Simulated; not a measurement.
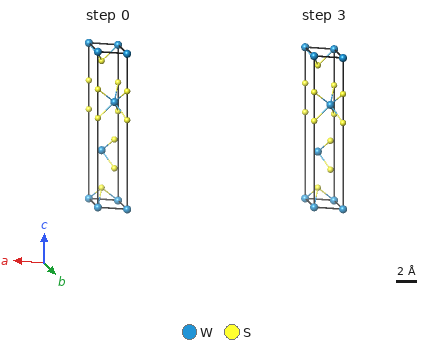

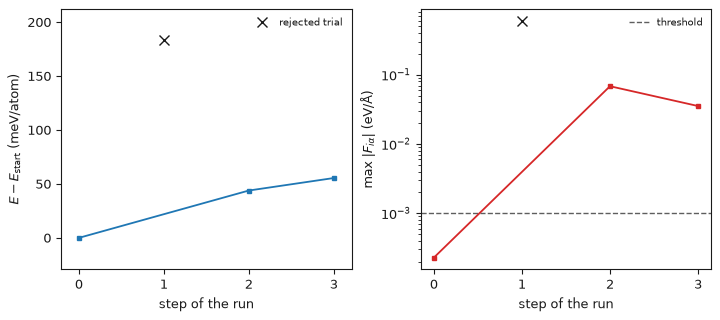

First and last geometry of a relaxation of a crystal of WS2 (set up in R3m), with the history of the run. Style: ball-and-stick. Shown: the conventional cell (3 times the calculation's cell), from a free direction. Lengths and directions refer to the drawn axes.

Case: relaxed at 15 GPa.

These are results of DFT LDA, scalar-relativistic, plane waves, PAW, not measurements. Settings: plane-wave cutoff 420 eV; k-point mesh 12 × 12 × 12; occupations fixed; target pressure 15 GPa; no spin polarisation; cell and atoms relaxed; force threshold 0.001 eV/Å; at most 60 steps.

**Did the run converge, and what did it change?**

The run was cut off at its time limit before it had confirmed the relaxation, so the last structure need not be the relaxed one. The largest moves relative to the cell, 0.047 Å, are those of S atoms. By element the largest moves are S 0.047 Å, W 0.001 Å. The volume changes by −5.1 %, with a = b 3.082 → 3.046 Å (−1.2 %), c 16.877 → 16.405 Å (−2.8 %). Near-neighbour distances that change, for instance: W–W 3.082 → 3.046 Å, S–W 2.367 → 2.353 Å. The space group stays R3m (No. 160). Over 2 accepted moves (3 points after the start) the energy rises by 55.5 meV per atom. With the target pressure of 15 GPa, the enthalpy E + pV changes by −17.9 meV per atom. The largest force component goes from 0.00023 to 0.035 eV/Å. Pressure: 8.00 GPa at the start and 15.03 GPa at the end. The line search rejected the trial step at point 1 of the run, counted from 0.

```csv
step,"E − E(0), meV/atom","largest force component, eV/Å","pressure, GPa","volume, Å³/atom",note
0,0.00,0.0002,8.00,15.426,
1,183.14,0.6058,25.27,13.704,rejected
2,43.88,0.0684,13.63,14.772,
3,55.49,0.0354,15.03,14.642,
```

The LDA cell relaxation behind this (3 atoms in its input) was stopped at its time limit after 2 min of wall time on one thread of AMD EPYC 7R43 (Zen 3), with a peak memory of 0.46 GiB. Command: `dft run input.yaml --threads 1 --pin off --max-ram 3072MiB --backend cpu --events-out ev --progress --plain --runs-dir out`. The host was shared, and the program was a development build.
